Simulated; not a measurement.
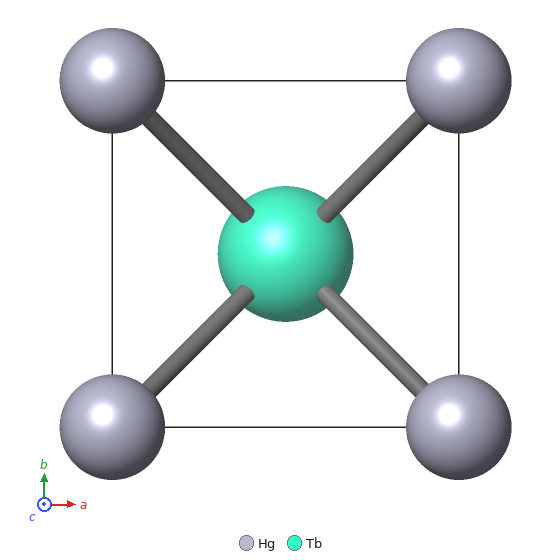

The image is a ball-and-stick drawing of a crystal, viewed along the c axis. The conventional unit cell is outlined; an atom on or near a face, edge or corner is repeated at each equivalent position.

Edges and angles: a = 3.699 Å, b = 3.699 Å, c = 3.699 Å, α = 90.00°, β = 90.00°, γ = 90.00°.

The composition is TbHg.

> To which atoms is each Tb bonded?

Eight Hg in a cubic arrangement at about 3.2 Å.

> What kind of network do the bonds form?

The bonds build a three-dimensional framework.

Note that this is a structure as deposited in the Crystallography Open Database, scaled to 101.7 % of the listed volume, and that it hasn't been relaxed. It went into a calculation with the program.

Time and hardware: the run behind this (4 atoms in its input) took 1.8 min on one thread (processor not recorded). The program was a development build.
